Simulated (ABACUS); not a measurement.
Geometry relaxation, with input and output: Pb (part 1 of 2)

- system: Pb (Fm-3m, 1 atom in the cell)
- method: Kohn-Sham DFT of a periodic cell, rSCAN, SG15 ONCV 1.2 PBE, no spin polarisation (ABACUS 3.10.1)

The structure derives from an entry of the Crystallography Open Database.

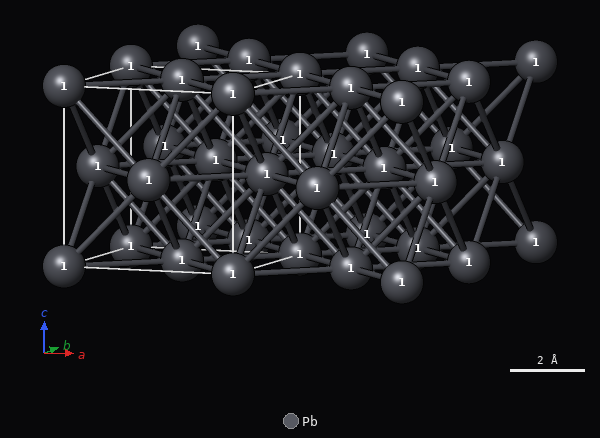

Fig. 1: The structure as given in the input (ball-and-stick view of the cell 4 times as large as that of the calculation, set on its symmetry axes, repeated 2 × 2 × 1, seen slightly off an axis; atoms are numbered from 1 in the order of the input). Near neighbours in the crystal (not all of them lie inside the picture): Pb has 12 Pb at 3.50 Å.

## Results in brief

```csv
quantity,value
outcome,converged
space group (tolerance 0.01 Å),Fm-3m (225)
electrons treated,14
free energy,−1528.0892 eV
Fermi energy,11.916 eV
gap on the k-point mesh,none (metallic)
pressure,0.00 GPa
final volume,30.69 Å³
largest force (length of the vector) at the end,under 0.001 eV/Å
final cell,"a = 3.514 Å, b = 3.514 Å, c = 3.514 Å, α = 60.00°, β = 60.00°, γ = 60.00°"
hardware,"4 threads of Intel Xeon (Sapphire Rapids), 16 GiB of memory available, shared host"
```

Spin–orbit coupling is left out, which matters for Pb.

## The input
```python
"""ABACUS run from a structure file: ASE reads it, the script writes STRU, KPT and INPUT."""
import re
import subprocess
import spglib
from ase import Atoms
from ase.io import read
from ase.units import Bohr

atoms = read("Pb.cif")
cell, frac, numbers = spglib.standardize_cell((atoms.cell[:], atoms.get_scaled_positions(), atoms.numbers), to_primitive=True, symprec=1e-4)
atoms = Atoms(numbers=numbers, cell=cell, scaled_positions=frac, pbc=True)  # the primitive cell
atoms = atoms[(-atoms.numbers).argsort(kind="stable")]  # ABACUS lists atoms element by element
pseudo = {'Pb': 'Pb_ONCV_PBE-1.2.upf'}
orbital = {}
magmoms = None
kmesh = [6, 6, 6]
params = {
    'suffix': 'Pb',
    'calculation': 'cell-relax',
    'basis_type': 'pw',
    'pseudo_dir': './',
    'symmetry': 1,
    'dft_functional': 'MGGA_X_RSCAN+MGGA_C_RSCAN',
    'ecutwfc': 73,
    'pseudo_rcut': 10,
    'nspin': 1,
    'nbands': 11,
    'ks_solver': 'dav',
    'smearing_method': 'fd',
    'smearing_sigma': 0.00367493,
    'scf_thr': 1e-08,
    'scf_nmax': 100,
    'mixing_type': 'broyden',
    'mixing_beta': 0.7,
    'cal_force': 1,
    'cal_stress': 1,
    'mixing_tau': 1,
    'relax_nmax': 60,
    'force_thr_ev': 0.01,
    'relax_method': 'cg',
    'out_stru': 1,
    'stress_thr': 0.5,
    'kpar': 4,
}

symbols = atoms.get_chemical_symbols()
elements = list(dict.fromkeys(symbols))
lines = ["ATOMIC_SPECIES"] + [f"{e} {atoms.get_masses()[symbols.index(e)]:.4f} {pseudo[e]}" for e in elements]
if orbital:
    lines += ["", "NUMERICAL_ORBITAL"] + [orbital[e] for e in elements]
lines += ["", "LATTICE_CONSTANT", f"{1 / Bohr:.10f}", "", "LATTICE_VECTORS"]
lines += [" ".join(f"{x:.10f}" for x in v) for v in atoms.cell]
lines += ["", "ATOMIC_POSITIONS", "Direct"]
for e in elements:
    lines += ["", e, "0.0", str(symbols.count(e))]
    for i, p in enumerate(atoms.get_scaled_positions(wrap=False)):
        if symbols[i] == e:
            mag = "" if magmoms is None else " mag " + " ".join(str(x) for x in (magmoms[i] if isinstance(magmoms[i], list) else [magmoms[i]]))
            lines.append(" ".join(f"{x:.10f}" for x in p) + " 1 1 1" + mag)
open("STRU", "w").write("\n".join(lines) + "\n")
open("KPT", "w").write("K_POINTS\n0\nGamma\n%d %d %d 0 0 0\n" % tuple(kmesh))
open("INPUT", "w").write("INPUT_PARAMETERS\n" + "".join(f"{k:<20s}{v}\n" for k, v in params.items()))

done = subprocess.run(['mpirun', '-np', '4', 'abacus'])
if done.returncode:
    raise SystemExit(done.returncode)
log = open("OUT.Pb/running_cell-relax.log").read()
print("final energy (eV):", re.findall(r"FINAL_ETOT_IS (\S+)", log))
```

## File Pb.cif
```
data_Pb
_cell_length_a 4.95004000
_cell_length_b 4.95004000
_cell_length_c 4.95004000
_cell_angle_alpha 90.00000000
_cell_angle_beta 90.00000000
_cell_angle_gamma 90.00000000
_space_group_name_H-M_alt 'Fm-3m'
_space_group_name_Hall '-F 4 2 3'
_space_group_IT_number 225
loop_
_space_group_symop_operation_xyz
'x,y,z'
'-x,-y,-z'
'-y,x,z'
'y,-x,-z'
'-x,-y,z'
'x,y,-z'
'y,-x,z'
'-y,x,-z'
'x,-y,-z'
'-x,y,z'
'-y,-x,-z'
'y,x,z'
'-x,y,-z'
'x,-y,z'
'y,x,-z'
'-y,-x,z'
'z,x,y'
'-z,-x,-y'
'z,-y,x'
'-z,y,-x'
'z,-x,-y'
'-z,x,y'
'z,y,-x'
'-z,-y,x'
'-z,x,-y'
'z,-x,y'
'-z,-y,-x'
'z,y,x'
'-z,-x,y'
'z,x,-y'
'-z,y,x'
'z,-y,-x'
'y,z,x'
'-y,-z,-x'
'x,z,-y'
'-x,-z,y'
'-y,z,-x'
'y,-z,x'
'-x,z,y'
'x,-z,-y'
'-y,-z,x'
'y,z,-x'
'-x,-z,-y'
'x,z,y'
'y,-z,-x'
'-y,z,x'
'x,-z,y'
'-x,z,-y'
'x,y+1/2,z+1/2'
'-x,-y+1/2,-z+1/2'
'-y,x+1/2,z+1/2'
'y,-x+1/2,-z+1/2'
'-x,-y+1/2,z+1/2'
'x,y+1/2,-z+1/2'
'y,-x+1/2,z+1/2'
'-y,x+1/2,-z+1/2'
'x,-y+1/2,-z+1/2'
'-x,y+1/2,z+1/2'
'-y,-x+1/2,-z+1/2'
'y,x+1/2,z+1/2'
'-x,y+1/2,-z+1/2'
'x,-y+1/2,z+1/2'
'y,x+1/2,-z+1/2'
'-y,-x+1/2,z+1/2'
'z,x+1/2,y+1/2'
'-z,-x+1/2,-y+1/2'
'z,-y+1/2,x+1/2'
'-z,y+1/2,-x+1/2'
'z,-x+1/2,-y+1/2'
'-z,x+1/2,y+1/2'
'z,y+1/2,-x+1/2'
'-z,-y+1/2,x+1/2'
'-z,x+1/2,-y+1/2'
'z,-x+1/2,y+1/2'
'-z,-y+1/2,-x+1/2'
'z,y+1/2,x+1/2'
'-z,-x+1/2,y+1/2'
'z,x+1/2,-y+1/2'
'-z,y+1/2,x+1/2'
'z,-y+1/2,-x+1/2'
'y,z+1/2,x+1/2'
'-y,-z+1/2,-x+1/2'
'x,z+1/2,-y+1/2'
'-x,-z+1/2,y+1/2'
'-y,z+1/2,-x+1/2'
'y,-z+1/2,x+1/2'
'-x,z+1/2,y+1/2'
'x,-z+1/2,-y+1/2'
'-y,-z+1/2,x+1/2'
'y,z+1/2,-x+1/2'
'-x,-z+1/2,-y+1/2'
'x,z+1/2,y+1/2'
'y,-z+1/2,-x+1/2'
'-y,z+1/2,x+1/2'
'x,-z+1/2,y+1/2'
'-x,z+1/2,-y+1/2'
'x+1/2,y,z+1/2'
'-x+1/2,-y,-z+1/2'
'-y+1/2,x,z+1/2'
'y+1/2,-x,-z+1/2'
'-x+1/2,-y,z+1/2'
'x+1/2,y,-z+1/2'
'y+1/2,-x,z+1/2'
'-y+1/2,x,-z+1/2'
'x+1/2,-y,-z+1/2'
'-x+1/2,y,z+1/2'
'-y+1/2,-x,-z+1/2'
'y+1/2,x,z+1/2'
'-x+1/2,y,-z+1/2'
'x+1/2,-y,z+1/2'
'y+1/2,x,-z+1/2'
'-y+1/2,-x,z+1/2'
'z+1/2,x,y+1/2'
'-z+1/2,-x,-y+1/2'
'z+1/2,-y,x+1/2'
'-z+1/2,y,-x+1/2'
'z+1/2,-x,-y+1/2'
'-z+1/2,x,y+1/2'
'z+1/2,y,-x+1/2'
'-z+1/2,-y,x+1/2'
'-z+1/2,x,-y+1/2'
'z+1/2,-x,y+1/2'
'-z+1/2,-y,-x+1/2'
'z+1/2,y,x+1/2'
'-z+1/2,-x,y+1/2'
'z+1/2,x,-y+1/2'
'-z+1/2,y,x+1/2'
'z+1/2,-y,-x+1/2'
'y+1/2,z,x+1/2'
'-y+1/2,-z,-x+1/2'
'x+1/2,z,-y+1/2'
'-x+1/2,-z,y+1/2'
'-y+1/2,z,-x+1/2'
'y+1/2,-z,x+1/2'
'-x+1/2,z,y+1/2'
'x+1/2,-z,-y+1/2'
'-y+1/2,-z,x+1/2'
'y+1/2,z,-x+1/2'
'-x+1/2,-z,-y+1/2'
'x+1/2,z,y+1/2'
'y+1/2,-z,-x+1/2'
'-y+1/2,z,x+1/2'
'x+1/2,-z,y+1/2'
'-x+1/2,z,-y+1/2'
'x+1/2,y+1/2,z'
'-x+1/2,-y+1/2,-z'
'-y+1/2,x+1/2,z'
'y+1/2,-x+1/2,-z'
'-x+1/2,-y+1/2,z'
'x+1/2,y+1/2,-z'
'y+1/2,-x+1/2,z'
'-y+1/2,x+1/2,-z'
'x+1/2,-y+1/2,-z'
'-x+1/2,y+1/2,z'
'-y+1/2,-x+1/2,-z'
'y+1/2,x+1/2,z'
'-x+1/2,y+1/2,-z'
'x+1/2,-y+1/2,z'
'y+1/2,x+1/2,-z'
'-y+1/2,-x+1/2,z'
'z+1/2,x+1/2,y'
'-z+1/2,-x+1/2,-y'
'z+1/2,-y+1/2,x'
'-z+1/2,y+1/2,-x'
'z+1/2,-x+1/2,-y'
'-z+1/2,x+1/2,y'
'z+1/2,y+1/2,-x'
'-z+1/2,-y+1/2,x'
'-z+1/2,x+1/2,-y'
'z+1/2,-x+1/2,y'
'-z+1/2,-y+1/2,-x'
'z+1/2,y+1/2,x'
'-z+1/2,-x+1/2,y'
'z+1/2,x+1/2,-y'
'-z+1/2,y+1/2,x'
'z+1/2,-y+1/2,-x'
'y+1/2,z+1/2,x'
'-y+1/2,-z+1/2,-x'
'x+1/2,z+1/2,-y'
'-x+1/2,-z+1/2,y'
'-y+1/2,z+1/2,-x'
'y+1/2,-z+1/2,x'
'-x+1/2,z+1/2,y'
'x+1/2,-z+1/2,-y'
'-y+1/2,-z+1/2,x'
'y+1/2,z+1/2,-x'
'-x+1/2,-z+1/2,-y'
'x+1/2,z+1/2,y'
'y+1/2,-z+1/2,-x'
'-y+1/2,z+1/2,x'
'x+1/2,-z+1/2,y'
'-x+1/2,z+1/2,-y'
loop_
_atom_site_label
_atom_site_type_symbol
_atom_site_symmetry_multiplicity
_atom_site_Wyckoff_symbol
_atom_site_fract_x
_atom_site_fract_y
_atom_site_fract_z
_atom_site_occupancy
Pb1 Pb 4 a 0.0000000000 0.0000000000 0.0000000000 1
```

## File INPUT
```
INPUT_PARAMETERS
suffix              Pb
calculation         cell-relax
basis_type          pw
pseudo_dir          ./
symmetry            1
dft_functional      MGGA_X_RSCAN+MGGA_C_RSCAN
ecutwfc             73
pseudo_rcut         10
nspin               1
nbands              11
ks_solver           dav
smearing_method     fd
smearing_sigma      0.00367493
scf_thr             1e-08
scf_nmax            100
mixing_type         broyden
mixing_beta         0.7
cal_force           1
cal_stress          1
mixing_tau          1
relax_nmax          60
force_thr_ev        0.01
relax_method        cg
out_stru            1
stress_thr          0.5
kpar                4
```

## File STRU
```
ATOMIC_SPECIES
Pb 207.2000 Pb_ONCV_PBE-1.2.upf

LATTICE_CONSTANT
1.8897261258

LATTICE_VECTORS
0.0000000000 2.4750200000 2.4750200000
2.4750200000 0.0000000000 2.4750200000
2.4750200000 2.4750200000 0.0000000000

ATOMIC_POSITIONS
Direct

Pb
0.0
1
0.0000000000 0.0000000000 -0.0000000000 1 1 1
```

## File KPT
```
K_POINTS
0
Gamma
6 6 6 0 0 0
```

Launched with:
```bash
OMP_NUM_THREADS=1 python run_abacus.py > log
```

## What the program printed
```
ABACUS v3.10.1

               Atomic-orbital Based Ab-initio Computation at UStc

 ------------------------------------------------------------------------------------

 READING GENERAL INFORMATION
                           global_out_dir = OUT.Pb/
                           global_in_card = INPUT
                               pseudo_dir = ./
                              orbital_dir =
                                    DSIZE = 4
                                    GSIZE = 1

 READING UNITCELL INFORMATION
                                    ntype = 1
                  lattice constant (Bohr) = 1.88973
              lattice constant (Angstrom) = 1

 READING ATOM TYPE 1
                               atom label = Pb
                      L=0, number of zeta = 1
                      L=1, number of zeta = 1
                      L=2, number of zeta = 1
             number of atom for this type = 1

                        TOTAL ATOM NUMBER = 1
DIRECT COORDINATES
    atom                   x                   y                   z     mag                  vx                  vy                  vz
taud_Pb1            0.0000000000        0.0000000000        0.0000000000  0.0000        0.0000000000        0.0000000000        0.0000000000

                          Volume (Bohr^3) = 204.627
                             Volume (A^3) = 30.3225

 Lattice vectors: (Cartesian coordinate: in unit of a_0)
                   +0            +2.47502            +2.47502
             +2.47502                  +0            +2.47502
             +2.47502            +2.47502                  +0
 Reciprocal vectors: (Cartesian coordinate: in unit of 2 pi/a_0)
            -0.202019           +0.202019           +0.202019
            +0.202019           -0.202019           +0.202019
            +0.202019           +0.202019           -0.202019
 The esolver type has been set to : ksdft_pw

                PAO radial cut off (Bohr) = 10

 Read in pseudopotential file is Pb_ONCV_PBE-1.2.upf
                     pseudopotential type = NC
          exchange-correlation functional = PBE
                 nonlocal core correction = 0
                        valence electrons = 14
                                     lmax = 3
                           number of zeta = 0
                     number of projectors = 8
                           L of projector = 0
                           L of projector = 0
                           L of projector = 1
                           L of projector = 1
                           L of projector = 2
                           L of projector = 2
                           L of projector = 3
                           L of projector = 3
 XC functional updated to : MGGA_X_RSCAN+MGGA_C_RSCAN
          exchange-correlation functional = MGGA_X_RSCAN+MGGA_C_RSCAN
     initial pseudo atomic orbital number = 0

 SETUP THE ELECTRONS NUMBER
            electron number of element Pb = 14
      total electron number of element Pb = 14
            AUTOSET number of electrons:  = 14
                           occupied bands = 7
                                   NBANDS = 11
                                   NLOCAL = 9

%%%%%%%%%%%%%%%%%%%%%%%%%%%%%%%%%%%%%%%%%%%%%%%%%%%%%%%%%%%%%%%%%%%%%%%%%%%%%%%%%%%%%%%%%%%%%%%%%%%%%%%%%%
 Warning: the number of valence electrons in pseudopotential > 4 for Pb: [Xe] 4f14 5d10 6s2 6p2
 Pseudopotentials with additional electrons can yield (more) accurate outcomes, but may be less efficient.
 If you're confident that your chosen pseudopotential is appropriate, you can safely ignore this warning.
%%%%%%%%%%%%%%%%%%%%%%%%%%%%%%%%%%%%%%%%%%%%%%%%%%%%%%%%%%%%%%%%%%%%%%%%%%%%%%%%%%%%%%%%%%%%%%%%%%%%%%%%%%

 SETUP THE PLANE WAVE BASIS
 energy cutoff for charge/potential (unit:Ry) = 292
            fft grid for charge/potential = [ 36, 36, 36 ]
                        fft grid division = [ 1, 1, 1 ]
        big fft grid for charge/potential = [ 36, 36, 36 ]
                                     nbxx = 46656
                                     nrxx = 46656

 SETUP PLANE WAVES FOR CHARGE/POTENTIAL
                    number of plane waves = 17153
                         number of sticks = 871

 PARALLEL PW FOR CHARGE/POTENTIAL
     PROC   COLUMNS(POT)             PW
        1            871          17153
 --------------- sum -------------------
        1            871          17153
                            number of |g| = 217
                                  max |g| = 26.2826
                                  min |g| = 0

----------- Double Check Mixing Parameters Begin ------------
mixing_type: broyden
mixing_beta: 0.7
mixing_gg0: 1
mixing_gg0_min: 0.1
mixing_ndim: 8
----------- Double Check Mixing Parameters End ------------

 LATTICE VECTORS: (CARTESIAN COORDINATE: IN UNIT OF A0)
                   +0            +2.47502            +2.47502
             +2.47502                  +0            +2.47502
             +2.47502            +2.47502                  +0
                       right hand lattice = 1
                                   NORM_A = 3.50021
                                   NORM_B = 3.50021
                                   NORM_C = 3.50021
                           ALPHA (DEGREE) = 60
                           BETA  (DEGREE) = 60
                           GAMMA (DEGREE) = 60

 The lattice vectors have been changed (STRU_SIMPLE.cif)

(for optimal symmetric configuration:)
                             BRAVAIS TYPE = 3
                     BRAVAIS LATTICE NAME = 03. Cubic F (face-centered)
                                    ibrav = 3
                                    IBRAV = 3
                                  BRAVAIS = FACE CENTERED CUBIC
                       LATTICE CONSTANT A = 4.95004
Original cell was already a primitive cell.
                        ROTATION MATRICES = 48
              PURE POINT GROUP OPERATIONS = 48
                   SPACE GROUP OPERATIONS = 48
                              POINT GROUP = O_h
               POINT GROUP IN SPACE GROUP = O_h
```
